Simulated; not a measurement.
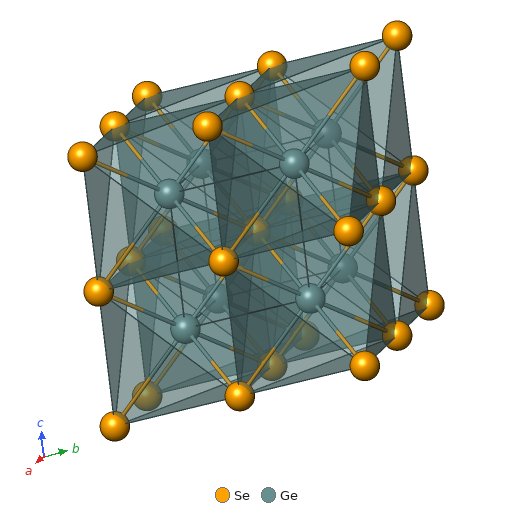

System: GeSe, space group Fm-3m (No. 225). The picture shows the cell.

Input file:
```
crystal:
  lattice:
    - [0.0, 2.8084536552, 2.8084536552]
    - [2.8084536552, 0.0, 2.8084536552]
    - [2.8084536552, 2.8084536552, 0.0]
  atoms:
    - { symbol: Se, position: [0.5, 0.5, 0.5] }
    - { symbol: Ge, position: [0.0, 0.0, 0.0] }
hamiltonian:
  xc: pbe
  pseudopotentials: { kind: paw }
kpoints:
  mp_grid: { grid: [6, 6, 6] }
scf:
  occupations: { method: fermi_dirac, width: 0.05 }
output:
  forces: true
  stress: true
elastic:
  mode: relaxed_ion
  stencil: two_point
```

Run as:
```bash
dft run input.yaml --threads 2 --pin off --max-ram 5632MiB --backend cpu --events-out ev --progress --plain --runs-dir out
```

Calculation: plane-wave DFT, no spin polarisation; elastic constants in Voigt order on the axes of the given cell. Level: PBE.

| setting | value |
| --- | --- |
| k mesh | 6×6×6 |
| occupations | Fermi–Dirac |
| smearing width | 0.05 eV |
| potentials | built-in PAW |
| wave cutoff | 420 eV |
| density cutoff | 1680 eV |
| program settings | xc grid level 2, xc grid task forces |

What does the calculation give for the stiffness matrix in Voigt order?

All six eigenvalues of the matrix are positive (the least is 18.7 GPa), so the crystal is mechanically stable. Over all directions E runs from 51 to 162 GPa, a ratio of 3.2, a strong anisotropy. E is 162 GPa along x, y and z alike, and 51 GPa along the body diagonal x + y + z. The Hill averages are K = 63 GPa and G = 34 GPa; K/G = 1.84.

Stiffness matrix C (GPa), Voigt order:
```
       xx     yy     zz    yz    xz    xy
xx  163.6   12.4   12.4   0.0   0.0   0.0
yy   12.4  163.6   12.4   0.0   0.0   0.0
zz   12.4   12.4  163.6   0.0   0.0   0.0
yz    0.0    0.0    0.0  18.7   0.0   0.0
xz    0.0    0.0    0.0   0.0  18.7   0.0
xy    0.0    0.0    0.0   0.0   0.0  18.7
```

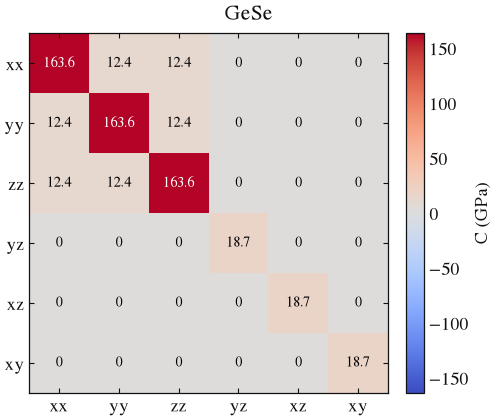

Run time: the PBE elastic-constant run behind this (2 atoms in its input) needed 4 s of wall time on 2 threads of Arm Neoverse V2, with a peak memory of 0.35 GiB. The host was shared, and the program was a development build.
